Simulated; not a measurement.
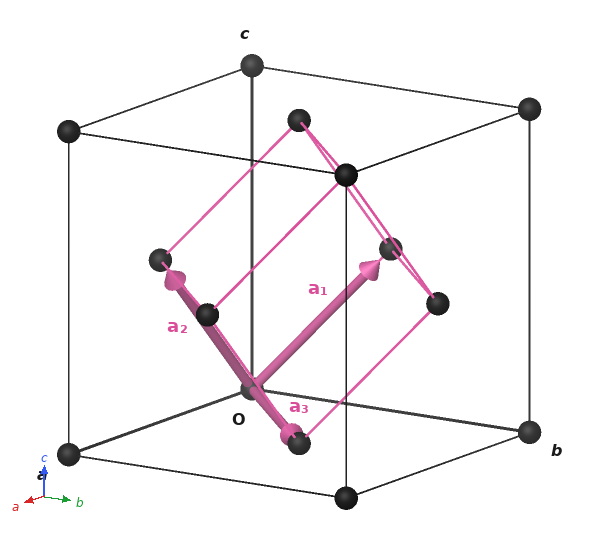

Crystal: TbP, the input geometry of an electronic-structure calculation (not necessarily at equilibrium). The conventional cell (thin) and a primitive cell (coloured, vectors a₁, a₂, a₃), with the lattice points alone. Symmetry computed with spglib at a tolerance of 0.002 Å; standard conventional cell.

a = 5.688 Å, b = 5.688 Å, c = 5.688 Å, α = 90.00°, β = 90.00°, γ = 90.00°.

### What is the centring, and how are the primitive vectors built?

F, face-centred cubic, with lattice points at (0, 0, 0), (1/2, 1/2, 0), (1/2, 0, 1/2), (0, 1/2, 1/2). a₁ = 1/2 b + 1/2 c; a₂ = 1/2 a + 1/2 c; a₃ = 1/2 a + 1/2 b.

### Give the primitive cell's size and content.

Edges 4.022, 4.022, 4.022 Å; angles 60.00°, 60.00°, 60.00°; volume 46.01 Å³, 1/4 of the conventional cell; 2 of its 8 atoms.

The calculation behind this (2 atoms in its input) took 4.9 s of wall time on 2 threads of Intel Xeon Platinum 8488C (Sapphire Rapids), with a peak memory of 0.52 GiB. The host was shared, so the time is rough. The program was a development build.
